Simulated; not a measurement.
# Hf: what the fields show

Input

```
crystal:
  lattice:
    - [0.0, 0.0, -5.0685089194]
    - [-4.8060138187, -2.7747533719, 0.0]
    - [0.0, 5.5495067439, 0.0]
  atoms:
    - { symbol: Hf, position: [0.75, 0.6666666667, 0.6666666667] }
    - { symbol: Hf, position: [0.75, 0.0, 0.3333333333] }
    - { symbol: Hf, position: [0.75, 0.3333333333, 1.0] }
    - { symbol: Hf, position: [0.25, 0.3333333333, 0.3333333333] }
    - { symbol: Hf, position: [0.25, 0.6666666667, 1.0] }
    - { symbol: Hf, position: [0.25, 1.0, 0.6666666667] }
basis:
  ecutwfc: 420
kpoints:
  mp_grid: { grid: [8, 9, 9] }
hamiltonian:
  xc: pbe
scf:
  occupations: { method: gaussian, width: 0.1 }
output:
  forces: true
  stress: true
  eigenvalues: true
  write_density: true
  write_potential: true
  elf: true
  volumetric_format: npy
relax:
  adjacent_minimum: "off"
  f_tol: 0.015
  max_steps: 60
  cell: { stress_tol: 0.15 }
```

Command:

```sh
dft run input.yaml --threads 1 --pin off --max-ram 2560MiB --backend cpu --events-out ev --progress --plain --runs-dir out
```

The fields are those of the relaxed geometry.

Space group P6₃/mmc; a cell that goes back to a database of computed crystals (as listed there, or changed since), not necessarily the ambient phase.

These are results of an electronic-structure code, DFT PBE, scalar-relativistic, plane waves, PAW, not measurements.

In a PAW calculation such maps are meaningful between the atoms, not at the nuclei.

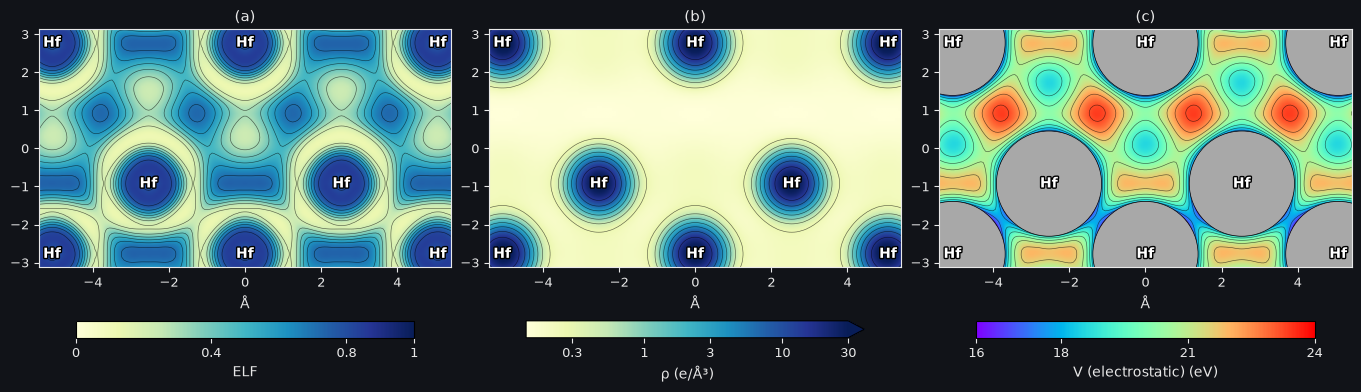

Figure 1. (a) ELF; (b) valence pseudo-density; (c) electrostatic potential energy of an electron on the (010) plane of the calculation cell. Grey discs cover the atomic cores in the potential map.

> What do the fields say about this system?

Atoms in the plane: Hf. Hf–Hf (3.14 Å): the density is about 0.19 e/Å³ at the midpoint; the ELF is about 0.25 at the midpoint; no shared electron pair shows on this line. Between the atoms the lowest density in this plane is 0.14 e/Å³. The ELF has a maximum of about 0.75 in the space between the atoms, on no atom or two-centre bond. The features right at Hf lie inside the PAW spheres, where the map follows smoothed inner orbitals and isn't to be read closely. Outside the cores the potential energy rises away from the atoms and is highest about 2.2 Å from the nearest atoms; its zero is arbitrary.

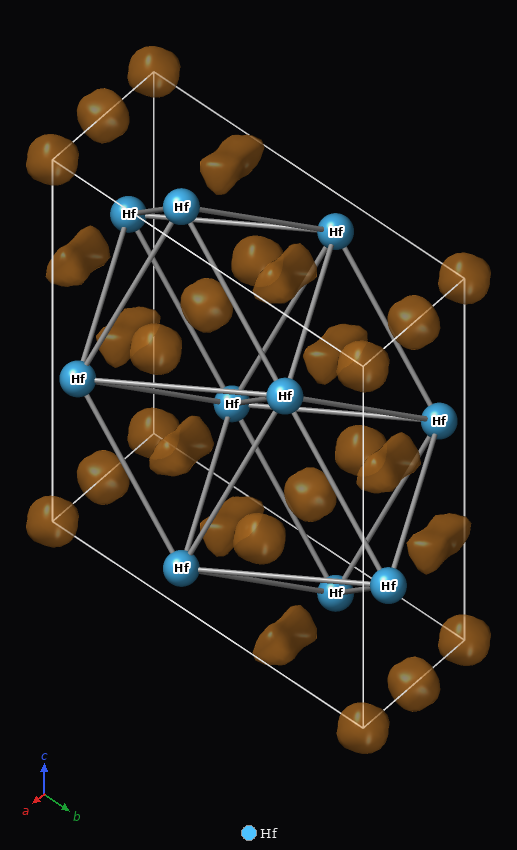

Figure 2. Isosurface of the electron localisation function at 0.65 (orange), seen slightly off an axis. Only the valence region is drawn (cores and ρ < 0.01 e/Å³ removed). Sticks mark near contacts.

> Where are the electrons localised?

The ELF exceeds this value in twelve pockets between the atoms, centred on no nucleus (multi-centre or interstitial), counted in one cell of 6 atoms. Any copies at cell faces, edges or corners count once. There are no localised bonds or lone pairs at this value.


 Hf–Hf (3.20 Å): the ELF is about 0.30 at the midpoint (no localised pair shows between them).

> Does the calculation give a band gap?

It is metallic or semimetallic at this level of theory: no gap opens.

The PBE cell relaxation behind this (6 atoms in its input) took 3.6 min on one thread (processor not recorded). The program was a development build.
